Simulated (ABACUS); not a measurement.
# Electronic-structure run, with input and output: La

The run: band-structure run of La (P6₃/mmc, 2 atoms in the cell). Method and program: Kohn-Sham DFT of a periodic cell, AM05, GBRV ultrasoft 1.5 PBEsol, no spin polarisation (ABACUS 3.10.1).

The structure derives from an entry of the Crystallography Open Database. It belongs to a series of runs on one base structure; here: bands on the converged density.

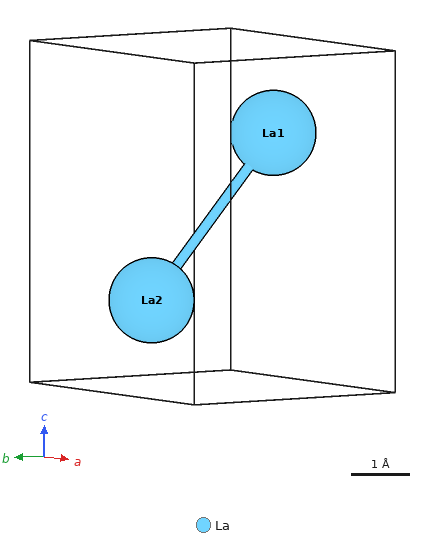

*The structure as given in the input (ball-and-stick view of the cell of the calculation, seen at an oblique angle; atoms are numbered from 1 in the order of the input).*

Near neighbours in the crystal (not all of them lie inside the picture): La has 12 La at 3.73 to 3.75 Å.

## Input file
```
INPUT_PARAMETERS
suffix              La
calculation         nscf
basis_type          pw
pseudo_dir          ./
symmetry            -1
dft_functional      GGA_X_AM05+GGA_C_AM05
ecutwfc             40.0
pseudo_rcut         10
nspin               1
nbands              21
ks_solver           dav
smearing_method     fd
smearing_sigma      0.00367493
scf_thr             1e-08
scf_nmax            100
mixing_type         broyden
mixing_beta         0.7
ecutrho             320.0
init_chg            file
pw_diag_thr         1e-07
out_band            1
kpar                4
```

## File STRU
```
ATOMIC_SPECIES
La 138.9055 la_pbesol_v1.uspp.F.UPF

LATTICE_CONSTANT
1.8897261246

LATTICE_VECTORS
3.7500000000 0.0000000000 0.0000000000
-1.8750000000 3.2475952642 0.0000000000
0.0000000000 0.0000000000 6.0700000000

ATOMIC_POSITIONS
Direct

La
0.0
2
0.6666666667 0.3333333333 0.7500000000 1 1 1
0.3333333333 0.6666666667 0.2500000000 1 1 1
```

## File KPT
```
K_POINTS
12
Line
0.00000000 0.00000000 0.00000000 10 // G
0.50000000 0.00000000 0.00000000 10 // M
0.33333333 0.33333333 0.00000000 10 // K
0.00000000 0.00000000 0.00000000 10 // G
0.00000000 0.00000000 0.50000000 10 // A
0.50000000 0.00000000 0.50000000 10 // L
0.33333333 0.33333333 0.50000000 10 // H
0.00000000 0.00000000 0.50000000 1 // A
0.50000000 0.00000000 0.50000000 10 // L
0.50000000 0.00000000 0.00000000 1 // M
0.33333333 0.33333333 0.00000000 10 // K
0.33333333 0.33333333 0.50000000 1 // H
```

Launched with:
```bash
OMP_NUM_THREADS=1 mpirun -np 4 abacus > log
```

## Log
```
ABACUS v3.10.1

               Atomic-orbital Based Ab-initio Computation at UStc

 ------------------------------------------------------------------------------------

 READING GENERAL INFORMATION
                           global_out_dir = OUT.La/
                           global_in_card = INPUT
                               pseudo_dir = ./
                              orbital_dir =
                                    DSIZE = 4
                                    GSIZE = 1

 READING UNITCELL INFORMATION
                                    ntype = 1
                  lattice constant (Bohr) = 1.88973
              lattice constant (Angstrom) = 1

 READING ATOM TYPE 1
                               atom label = La
                      L=0, number of zeta = 1
                      L=1, number of zeta = 1
                      L=2, number of zeta = 1
             number of atom for this type = 2

                        TOTAL ATOM NUMBER = 2
DIRECT COORDINATES
    atom                   x                   y                   z     mag                  vx                  vy                  vz
taud_La1            0.6666666667        0.3333333333        0.7500000000  0.0000        0.0000000000        0.0000000000        0.0000000000
taud_La2            0.3333333333        0.6666666667        0.2500000000  0.0000        0.0000000000        0.0000000000        0.0000000000

                          Volume (Bohr^3) = 498.86
                             Volume (A^3) = 73.9233

 Lattice vectors: (Cartesian coordinate: in unit of a_0)
                +3.75                  +0                  +0
               -1.875             +3.2476                  +0
                   +0                  +0               +6.07
 Reciprocal vectors: (Cartesian coordinate: in unit of 2 pi/a_0)
            +0.266667            +0.15396                  -0
                   -0            +0.30792                  -0
                   +0                  -0           +0.164745
 The esolver type has been set to : ksdft_pw

                PAO radial cut off (Bohr) = 10

 Read in pseudopotential file is la_pbesol_v1.uspp.F.UPF
                     pseudopotential type = US
          exchange-correlation functional = PBEsol
                 nonlocal core correction = 1
                        valence electrons = 11
                                     lmax = 3
                           number of zeta = 6
                     number of projectors = 8
                           L of projector = 0
                           L of projector = 0
                           L of projector = 1
                           L of projector = 1
                           L of projector = 2
                           L of projector = 2
                           L of projector = 3
                           L of projector = 3
 XC functional updated to : GGA_X_AM05+GGA_C_AM05
          exchange-correlation functional = GGA_X_AM05+GGA_C_AM05
     initial pseudo atomic orbital number = 40

 SETUP THE ELECTRONS NUMBER
            electron number of element La = 11
      total electron number of element La = 22
            AUTOSET number of electrons:  = 22
                           occupied bands = 11
                                   NBANDS = 21
                                   NLOCAL = 18

%%%%%%%%%%%%%%%%%%%%%%%%%%%%%%%%%%%%%%%%%%%%%%%%%%%%%%%%%%%%%%%%%%%%%%%%%%%%%%%%%%%%%%%%%%%%%%%%%%%%%%%%%%
 Warning: the number of valence electrons in pseudopotential > 3 for La: [Xe] 5d1 6s2
 Pseudopotentials with additional electrons can yield (more) accurate outcomes, but may be less efficient.
 If you're confident that your chosen pseudopotential is appropriate, you can safely ignore this warning.
%%%%%%%%%%%%%%%%%%%%%%%%%%%%%%%%%%%%%%%%%%%%%%%%%%%%%%%%%%%%%%%%%%%%%%%%%%%%%%%%%%%%%%%%%%%%%%%%%%%%%%%%%%

 SETUP THE PLANE WAVE BASIS
 energy cutoff for charge/potential (unit:Ry) = 160
            fft grid for charge/potential = [ 30, 30, 48 ]
                        fft grid division = [ 1, 1, 1 ]
        big fft grid for charge/potential = [ 45, 45, 72 ]
                                     nbxx = 145800
                                     nrxx = 43200

 SETUP PLANE WAVES FOR CHARGE/POTENTIAL
                    number of plane waves = 17129
                         number of sticks = 559

 PARALLEL PW FOR CHARGE/POTENTIAL
     PROC   COLUMNS(POT)             PW
        1            559          17129
 --------------- sum -------------------
        1            559          17129
                            number of |g| = 881
                                  max |g| = 14.4711
                                  min |g| = 0

 energy cutoff for dense charge/potential (unit:Ry) = 320
      fft grid for dense charge/potential = [ 45, 45, 72 ]
                                     nrxx = 145800

 SETUP PLANE WAVES FOR dense CHARGE/POTENTIAL
                    number of plane waves = 48131
                         number of sticks = 1111

 PARALLEL PW FOR dense CHARGE/POTENTIAL
     PROC   COLUMNS(POT)             PW
        1           1111          48131
 --------------- sum -------------------
        1           1111          48131
                            number of |g| = 2216
                                  max |g| = 28.9323
                                  min |g| = 0

----------- Double Check Mixing Parameters Begin ------------
mixing_type: broyden
mixing_beta: 0.7
mixing_gg0: 1
mixing_gg0_min: 0.1
mixing_ndim: 8
----------- Double Check Mixing Parameters End ------------

 SETUP K-POINTS
                                    nspin = 1
                                   nkstot = 93
K-POINTS DIRECT COORDINATES
 KPOINTS    DIRECT_X    DIRECT_Y    DIRECT_Z  WEIGHT
       1  0.00000000  0.00000000  0.00000000  1.0000
       2  0.05000000  0.00000000  0.00000000  1.0000
       3  0.10000000  0.00000000  0.00000000  1.0000
       4  0.15000000  0.00000000  0.00000000  1.0000
       5  0.20000000  0.00000000  0.00000000  1.0000
       6  0.25000000  0.00000000  0.00000000  1.0000
       7  0.30000000  0.00000000  0.00000000  1.0000
       8  0.35000000  0.00000000  0.00000000  1.0000
       9  0.40000000  0.00000000  0.00000000  1.0000
      10  0.45000000  0.00000000  0.00000000  1.0000
      11  0.50000000  0.00000000  0.00000000  1.0000
      12  0.48333333  0.03333333  0.00000000  1.0000
      13  0.46666667  0.06666667  0.00000000  1.0000
      14  0.45000000  0.10000000  0.00000000  1.0000
      15  0.43333333  0.13333333  0.00000000  1.0000
      16  0.41666666  0.16666666  0.00000000  1.0000
      17  0.40000000  0.20000000  0.00000000  1.0000
      18  0.38333333  0.23333333  0.00000000  1.0000
      19  0.36666666  0.26666666  0.00000000  1.0000
      20  0.35000000  0.30000000  0.00000000  1.0000
      21  0.33333333  0.33333333  0.00000000  1.0000
      22  0.30000000  0.30000000  0.00000000  1.0000
      23  0.26666666  0.26666666  0.00000000  1.0000
      24  0.23333333  0.23333333  0.00000000  1.0000
      25  0.20000000  0.20000000  0.00000000  1.0000
      26  0.16666666  0.16666666  0.00000000  1.0000
      27  0.13333333  0.13333333  0.00000000  1.0000
      28  0.10000000  0.10000000  0.00000000  1.0000
      29  0.06666667  0.06666667  0.00000000  1.0000
      30  0.03333333  0.03333333  0.00000000  1.0000
[... 63 further k points ...]

           k-point number in this process = 24
       minimum distributed K point number = 23

[... K-POINTS CARTESIAN COORDINATES: 24 rows ...]

[... K-POINTS DIRECT COORDINATES: 24 rows ...]

 SETUP PLANE WAVES FOR WAVE FUNCTIONS
     energy cutoff for wavefunc (unit:Ry) = 40
              fft grid for wave functions = [ 30, 30, 48 ]
                    number of plane waves = 2803
                         number of sticks = 163

 PARALLEL PW FOR WAVE FUNCTIONS
     PROC   COLUMNS(POT)             PW
        1            163           2803
 --------------- sum -------------------
        1            163           2803

 SETUP NONLOCAL PSEUDOPOTENTIALS IN PLANE WAVE BASIS
 La non-local projectors:
 projector 1 L=0
 projector 2 L=0
 projector 3 L=1
 projector 4 L=1
 projector 5 L=2
 projector 6 L=2
 projector 7 L=3
 projector 8 L=3
      TOTAL NUMBER OF NONLOCAL PROJECTORS = 64

 Init Non-Local PseudoPotential table :
 Init Non-Local-Pseudopotential done.

                                     npwx = 2156

 Make real space PAO into reciprocal space.
       max mesh points in Pseudopotential = 729
     dq(describe PAO in reciprocal space) = 0.01
                                    max q = 763

 number of pseudo atomic orbitals for La is 6
WARNING: norm of atomic wavefunction # 3 of atomic type La is 0.999704, renormalized
WARNING: norm of atomic wavefunction # 4 of atomic type La is 0.998238, renormalized
WARNING: norm of atomic wavefunction # 5 of atomic type La is 0.976202, renormalized
WARNING: norm of atomic wavefunction # 6 of atomic type La is 0.999999, renormalized

 -------------------------------------------
 NONSELF-CONSISTENT
 -------------------------------------------
                                 init_chg = file
 try to read charge from file
 Read in the charge density: OUT.La//La-CHARGE-DENSITY.restart

 PW ALGORITHM --------------- ION=   1  ELEC=   1--------------------------------
 k(1/93) Iter steps (avg)=51 threshold=1e-07
 k(2/93) Iter steps (avg)=83 threshold=1e-07
 k(3/93) Iter steps (avg)=48 threshold=1e-07
 k(4/93) Iter steps (avg)=53 threshold=1e-07
 k(5/93) Iter steps (avg)=53 threshold=1e-07
 k(6/93) Iter steps (avg)=40 threshold=1e-07
 k(7/93) Iter steps (avg)=92 threshold=1e-07
 k(8/93) Iter steps (avg)=42 threshold=1e-07
 k(9/93) Iter steps (avg)=40 threshold=1e-07
 k(10/93) Iter steps (avg)=38 threshold=1e-07
 k(11/93) Iter steps (avg)=33 threshold=1e-07
 k(12/93) Iter steps (avg)=41 threshold=1e-07
 k(13/93) Iter steps (avg)=39 threshold=1e-07
 k(14/93) Iter steps (avg)=44 threshold=1e-07
 k(15/93) Iter steps (avg)=37 threshold=1e-07
 k(16/93) Iter steps (avg)=39 threshold=1e-07
 k(17/93) Iter steps (avg)=40 threshold=1e-07
 k(18/93) Iter steps (avg)=37 threshold=1e-07
 k(19/93) Iter steps (avg)=39 threshold=1e-07
 k(20/93) Iter steps (avg)=39 threshold=1e-07
 k(21/93) Iter steps (avg)=41 threshold=1e-07
 k(22/93) Iter steps (avg)=43 threshold=1e-07
 k(23/93) Iter steps (avg)=61 threshold=1e-07
 k(24/93) Iter steps (avg)=62 threshold=1e-07
[... levels at 24 k points of this process ...]

 Density error is 0.00000000000
                          Error Threshold = 1.00000000000e-07
----------------------------------------------------------
     Energy           Rydberg                 eV
----------------------------------------------------------
 E_KohnSham     -203.9949663997      -2775.4939063550
 E_KS(sigma->0) -203.9939856119      -2775.4805620521
 E_Harris       -203.9949663997      -2775.4939063550
 E_band         -6.4243001963        -87.4070883326
 E_one_elec     -10.0709796891       -137.0227082146
 E_Hartree      14.3831357328        195.6926010731
 E_xc           -97.2730683721       -1323.4679918044
 E_Ewald        -111.0320924956      -1510.6691188033
 E_entropy(-TS) -0.0019615756        -0.0266886058
 E_descf        0.0000000000         0.0000000000
 E_exx          0.0000000000         0.0000000000
 E_Fermi        0.8278729047         11.2637887237
----------------------------------------------------------

 charge density convergence is achieved
 final etot is -2775.4939064 eV
 EFERMI = 11.263788724 eV

 STATE ENERGY(eV) AND OCCUPATIONS    NSPIN == 1
 1/24 kpoint (Cartesian) = 0.0000 0.0000 0.0000 (2141 pws)
       1       -21.7405      0.0215054
       2       -21.5369      0.0215054
       3       -6.01247      0.0215054
       4       -4.80632      0.0215054
       5       -4.80632      0.0215054
       6       -4.61922      0.0215054
       7       -4.61922      0.0215054
       8       -4.58649      0.0215054
       9        7.94215      0.0215054
      10        9.42581      0.0215054
      11        12.3877    3.71746e-12
      12        12.5784    8.20540e-14
      13        12.5784    8.20539e-14
      14        12.9171    9.37445e-17
      15        12.9786    2.73997e-17
      16        12.9786    2.73996e-17
      17        12.9972    1.89036e-17
      18        13.0711    4.31094e-18
      19        13.1501    8.87573e-19
      20        13.1501    8.87530e-19
      21        13.1876    4.19074e-19

 2/24 kpoint (Cartesian) = 0.013333 0.0076980 0.0000 (2127 pws)
       1       -21.7364      0.0215054
       2       -21.5350      0.0215054
       3       -6.00177      0.0215054
       4       -4.83456      0.0215054
       5       -4.81519      0.0215054
       6       -4.64848      0.0215054
       7       -4.62271      0.0215054
       8       -4.59081      0.0215054
       9        8.01054      0.0215054
      10        9.48980      0.0215054
      11        12.1785    2.43865e-10
      12        12.6105    4.31717e-14
      13        12.7314    3.84259e-15
      14        12.8017    9.43157e-16
      15        12.8471    3.79948e-16
      16        12.9452    5.34069e-17
      17        12.9942    2.00755e-17
      18        13.1011    2.36312e-18
      19        13.1391    1.10545e-18
      20        13.1771    5.17085e-19
      21        13.2311    1.75788e-19

 3/24 kpoint (Cartesian) = 0.026667 0.015396 0.0000 (2129 pws)
       1       -21.7244      0.0215054
       2       -21.5293      0.0215054
       3       -5.97016      0.0215054
       4       -4.91599      0.0215054
       5       -4.84041      0.0215054
       6       -4.73181      0.0215054
       7       -4.63322      0.0215054
       8       -4.60389      0.0215054
       9        8.20797      0.0215054
      10        9.66961      0.0215054
      11        11.8752    1.05180e-07
      12        12.5792    8.06810e-14
      13        12.5943    5.96912e-14
      14        12.6984    7.44526e-15
      15        12.8107    7.87796e-16
      16        12.8919    1.55212e-16
      17        13.0304    9.72642e-18
      18        13.0350    8.86292e-18
      19        13.2436    1.36684e-19
      20        13.2463    1.29683e-19
      21        13.2850    5.97791e-20

 4/24 kpoint (Cartesian) = 0.040000 0.023094 0.0000 (2137 pws)
       1       -21.7054      0.0215054
       2       -21.5208      0.0215054
       3       -5.91901      0.0215054
       4       -5.04129      0.0215054
       5       -4.87834      0.0215054
       6       -4.85728      0.0215054
       7       -4.65054      0.0215054
       8       -4.62607      0.0215054
       9        8.51141      0.0215054
      10        9.92150      0.0215054
      11        11.5957    2.81260e-05
      12        12.1659    3.13809e-10
      13        12.3941    3.27424e-12
      14        12.7099    5.91549e-15
      15        12.8182    6.78049e-16
      16        12.9504    4.82152e-17
      17        13.0066    1.56656e-17
      18        13.0879    3.07695e-18
      19        13.2993    4.49350e-20
      20        13.3186    3.05047e-20
      21        13.3366    2.12926e-20

 5/24 kpoint (Cartesian) = 0.053333 0.030792 0.0000 (2134 pws)
       1       -21.6808      0.0215054
       2       -21.5104      0.0215054
       3       -5.85066      0.0215054
       4       -5.19649      0.0215054
       5       -5.00863      0.0215054
       6       -4.92430      0.0215054
       7       -4.67355      0.0215054
       8       -4.65775      0.0215054
       9        8.88191      0.0215054
      10        10.1430      0.0215054
      11        11.4345    0.000684782
      12        11.7018    3.37586e-06
      13        12.2432    6.69633e-11
      14        12.6242    3.27913e-14
      15        12.8621    2.81856e-16
      16        12.9390    6.05421e-17
      17        13.0910    2.89734e-18
      18        13.1402    1.08149e-18
      19        13.3165    3.18329e-20
      20        13.3682    1.13152e-20
      21        13.3856    7.99437e-21

 6/24 kpoint (Cartesian) = 0.066667 0.038490 0.0000 (2136 pws)
       1       -21.6526      0.0215054
       2       -21.4997      0.0215054
       3       -5.76841      0.0215054
       4       -5.36496      0.0215054
       5       -5.16880      0.0215054
       6       -4.97335      0.0215054
       7       -4.70011      0.0215054
       8       -4.69908      0.0215054
       9        9.26224      0.0215054
      10        10.1917      0.0215054
      11        11.2482      0.0124114
      12        11.4895    0.000232883
      13        12.2110    1.27280e-10
      14        12.5593    1.20105e-13
      15        12.7689    1.81730e-15
      16        13.0386    8.25192e-18
      17        13.1551    8.02778e-19
      18        13.1849    4.42293e-19
      19        13.2762    7.12795e-20
      20        13.3990    6.10935e-21
      21        13.4317    3.17623e-21

[... levels at 18 further k points ...]

 --------------------------------------------
 !FINAL_ETOT_IS -2775.493906354957 eV
 --------------------------------------------

 Output bands in file: OUT.La/BANDS_1.dat
```

## Standard output
```
ABACUS v3.10.1

               Atomic-orbital Based Ab-initio Computation at UStc

 dft_functional readin is: GGA_X_AM05+GGA_C_AM05
 dft_functional in pseudopot file is: PBEsol
 Please make sure this is what you need

%%%%%%%%%%%%%%%%%%%%%%%%%%%%%%%%%%%%%%%%%%%%%%%%%%%%%%%%%%%%%%%%%%%%%%%%%%%%%%%%%%%%%%%%%%%%%%%%%%%%%%%%%
 Warning: the number of valence electrons in pseudopotential > 3 for La: [Xe] 5d1 6s2
 Pseudopotentials with additional electrons can yield (more) accurate outcomes, but may be less efficient.
 If you're confident that your chosen pseudopotential is appropriate, you can safely ignore this warning.
%%%%%%%%%%%%%%%%%%%%%%%%%%%%%%%%%%%%%%%%%%%%%%%%%%%%%%%%%%%%%%%%%%%%%%%%%%%%%%%%%%%%%%%%%%%%%%%%%%%%%%%%%

 UNIFORM GRID DIM        : 30 * 30 * 48
 UNIFORM GRID DIM(BIG)   : 45 * 45 * 72
 UNIFORM GRID DIM(DENSE) : 45 * 45 * 72
func,idGGA_X_AM05 120
func,idGGA_C_AM05 135
 ---------------------------------------------------------
 ---------------------------------------------------------
 SPIN    KPOINTS         PROCESSORS  THREADS
 1       93              4           4
 ---------------------------------------------------------
 Use plane wave basis
 ---------------------------------------------------------
 ELEMENT NATOM       XC
 La      2
 ---------------------------------------------------------
 Initial plane wave basis and FFT box
 ---------------------------------------------------------
 -------------------------------------------
 NONSELF-CONSISTENT :
 -------------------------------------------
 START CHARGE      : file
 ITER       ETOT/eV          EDIFF/eV         DRHO     TIME/s
 DA1     -2.77549391e+03   0.00000000e+00   0.0000e+00  17.14
```

## Key numbers

| quantity | value |
| --- | --- |
| outcome | converged |
| space group (tolerance 0.01 Å) | P6₃/mmc (194) |
| electrons treated | 22 |
| Fermi energy of the self-consistent step | 11.184 eV |
| hardware | 4 threads of Intel Xeon (Sapphire Rapids), 16 GiB of memory available, shared host |
| wall time | 23 s (CPU time 93 s) |
| peak memory | 2 GiB |
